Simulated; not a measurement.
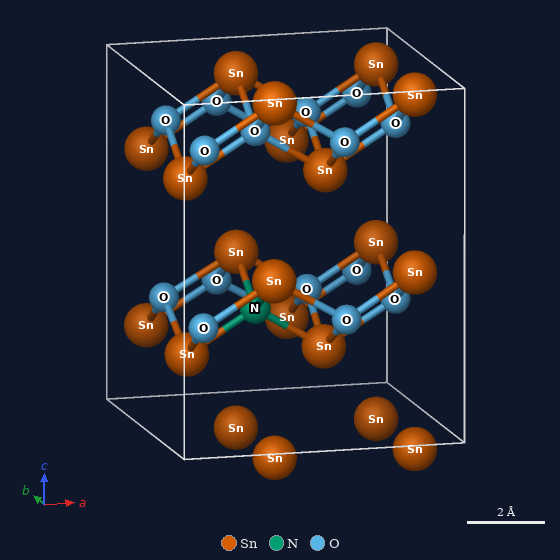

Ball-and-stick model, viewed slightly off an axis. The supercell is outlined; an atom on or near a face, edge or corner is repeated at each equivalent position. The host is SnO, in a cell of 32 sites, and the cell is neutral.

Which defect is modelled here, and what are its neighbours?

Answer. Nitrogen on an oxygen site (a substitutional impurity). It is bonded to four Sn in a distorted tetrahedral arrangement at about 2.2 Å.

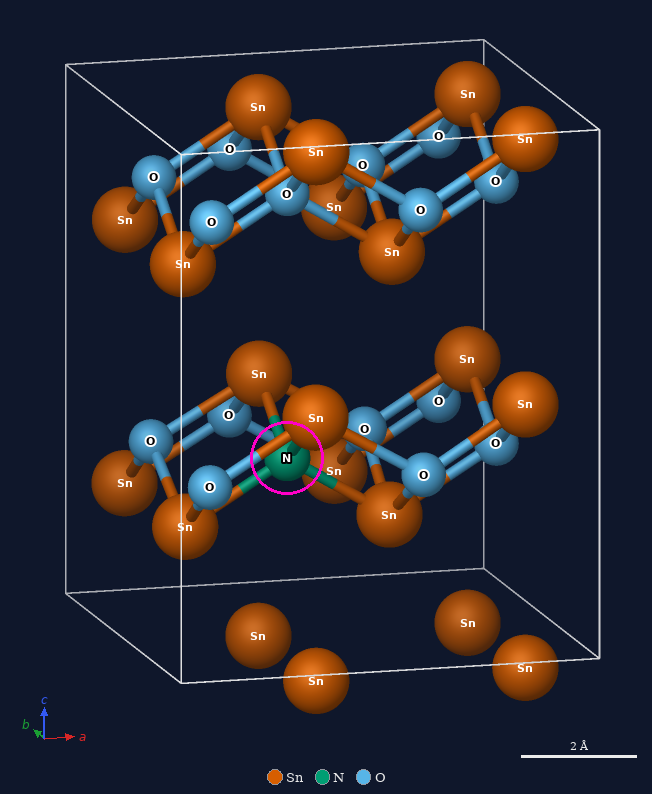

The same cell with a ring at the defect's site.

The atoms were relaxed in the host's cell with DFT PBEsol, scalar-relativistic, plane waves, PAW.

The PBEsol relaxation behind this took 6.7 min of wall time on 4 threads of Intel Xeon Platinum 8488C (Sapphire Rapids). Shared machine; development build.
